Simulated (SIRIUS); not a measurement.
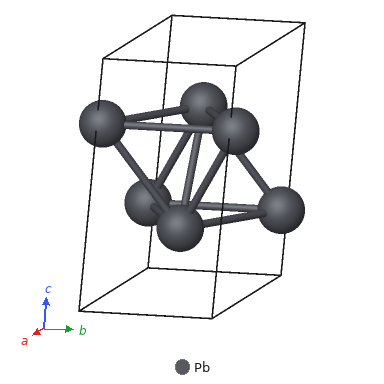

System: Pb, space group C2/m (No. 12). The picture shows the conventional cell.

Structure:
```yaml
crystal:
  lattice:
    - [3.03861, -1.75032, 0.00000]
    - [3.03861, 1.75032, 0.00000]
    - [-2.11546, 0.00000, 6.09522]
  atoms:
    - { symbol: Pb, position: [0.90851, 0.90851, 0.72629] }
    - { symbol: Pb, position: [0.09149, 0.09149, 0.27371] }
```

Computed with SIRIUS 7.12.0: plane-wave DFT, no spin polarisation; energies at scaled volumes of the given cell, shape and fractions fixed, counted from the fit's minimum, third-order Birch-Murnaghan fit. Level: PBEsol.

```
       setting                          value
        k mesh                          9×9×5
   occupations                    Fermi–Dirac
smearing width                        0.05 eV
    potentials  dojo sr pbesol 0.4.1 standard
   wave cutoff                       765.3 eV
density cutoff                        3061 eV
```

What does the calculation give for the energy and pressure against volume? The volume takes the values 30.47, 31.12, 31.77, 32.42, 33.07, 33.71, 34.36 Å³/atom.

A third-order Birch–Murnaghan fit gives V0 = 31.07 Å³/atom, B0 = 45.8 GPa and B′ = 4.8. The energy is 1.73 meV/atom at volume 30.47 Å³/atom and 40.89 meV/atom at 34.36 Å³/atom; the lowest computed point is at volume 31.12 Å³/atom (0.01 meV/atom). The pressure falls from 0.93 GPa at volume 30.47 Å³/atom to −3.62 GPa at 34.36 Å³/atom, and changes sign near 31.08 Å³/atom.

| volume (Å³/atom) | energy (meV/atom) | pressure (GPa) |
| --- | --- | --- |
| 30.47 | 1.73 | 0.93 |
| 31.12 | 0.01 | −0.07 |
| 31.77 | 2.13 | −0.97 |
| 32.42 | 7.65 | −1.75 |
| 33.07 | 16.17 | −2.45 |
| 33.71 | 27.35 | −3.07 |
| 34.36 | 40.89 | −3.62 |

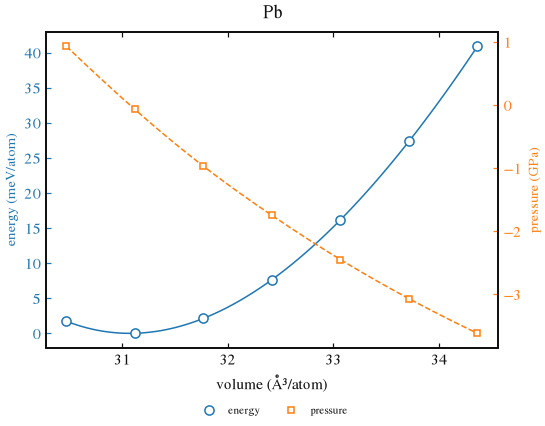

Caveats: spin-orbit coupling left out, heavy elements; the atomic fractions, and in a volume scan the shape, are frozen while scaling, which makes layered, chain and framework solids too stiff.

Run time: the PBEsol equation of state behind this (2 atoms in its input) took 4.1 min of wall time on 4 threads of Intel Xeon 6975P-C (Granite Rapids). The host was shared, so the time is rough.
